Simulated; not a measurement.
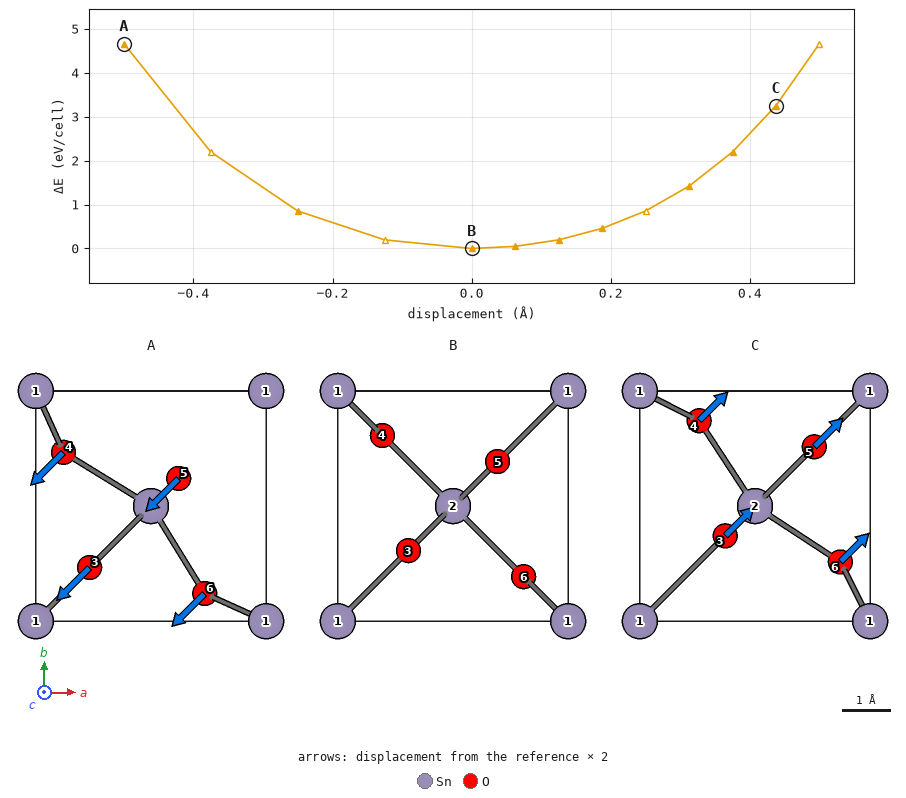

A scan of crystalline SnO2 (P4_2/mnm): the whole O sublattice is shifted rigidly, towards the nearest copy of atom 5 (O) at 2.641 Å, all else fixed. The lettered frames are marked on the plot. Hollow markers are points alike by symmetry, not computed again. A ball-and-stick model of the cell of the calculation, repeated 1 × 1 × 3 with one cell outlined, seen along the c axis. Blue arrows: displacements from the reference.

Level of theory: DFT PBE, scalar-relativistic, plane waves, PAW. Settings: plane-wave cutoff 420 eV; k-point mesh 6 × 6 × 8; occupations gaussian; smearing width 0.05 eV; no spin polarisation. Energies (free energies at the smearing named) are counted from the relaxed crystal.

> What does the scan show?

Of the computed points the lowest is at the displacement 0.00 Å, 0.00 eV/cell. At the ends of the scan the energy is 4.67 eV/cell (−0.50 Å) and 4.67 eV/cell (0.50 Å). A fit over the points gives a curvature at zero of about 25 eV/Å² per cell. The well is symmetric. At the highest point the shortest interatomic distance is 1.59 Å, against 2.09 Å in the reference. The distortion takes the space group from P4_2/mnm to Amm2.

The computed points:

```csv
displacement (Å),ΔE (eV/cell)
−0.5000,4.67
−0.3750,2.20
−0.2500,0.85
−0.1250,0.20
0.0000,0.00
0.0625,0.05
0.1250,0.20
0.1875,0.46
0.2500,0.85
0.3125,1.42
0.3750,2.20
0.4375,3.25
0.5000,4.67
```

Points that are alike by symmetry were computed once.

Timing: 9 of the runs behind this (PBE single point; inputs of 6 atoms) took 9.7 to 29 s of wall time each (median 17 s), on one thread of Arm Neoverse V1. Launch command: `dft run input.yaml --threads 1 --pin off --max-ram 2560MiB --backend cpu --events-out ev --progress --plain --runs-dir out`. The hosts were shared, and the program was a development build.
